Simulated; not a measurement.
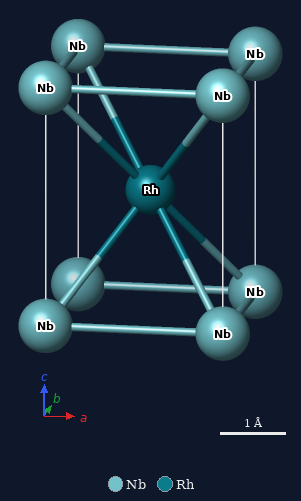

Normal modes of solid NbRh at 0.98 times its rest volume, at the zone centre. A ball-and-stick model of the cell of the calculation, seen slightly off an axis.

The calculation used DFT LDA, scalar-relativistic, plane waves, PAW. (plane-wave cutoff 420 eV; k-point mesh 14 × 14 × 12; occupations fermi dirac; smearing width 0.15 eV; no spin polarisation)

The frequencies depend somewhat on the k-mesh and the smearing.

### Give the spectrum at this point.

The calculation's cell holds 2 atoms, so there are 3 optical modes, in 2 levels. The optical modes span E_u + A₂u. No level is unstable.

| level | symmetry | frequency (cm⁻¹) | activity |
| --- | --- | --- | --- |
| 1 | E_u | 167 | infrared-active |
| 2 | A₂u | 235 | infrared-active |

In this calculation the crystal has no gap, so free carriers would screen its infrared response.

The displacement patterns (one member of each degenerate set):

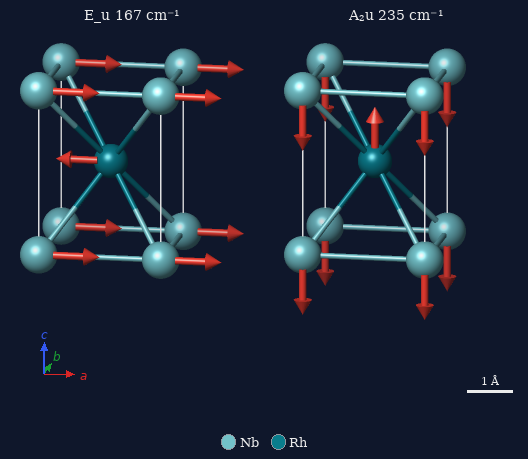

Cost: the LDA phonon run behind this took 78 s (wall time) on one thread of Arm Neoverse V2, with a peak memory of 0.96 GiB. Command: `dft run input.yaml --threads 1 --pin off --max-ram 3072MiB --backend cpu --events-out ev --progress --plain --runs-dir out`. The host was shared with other jobs. The program was a development build.
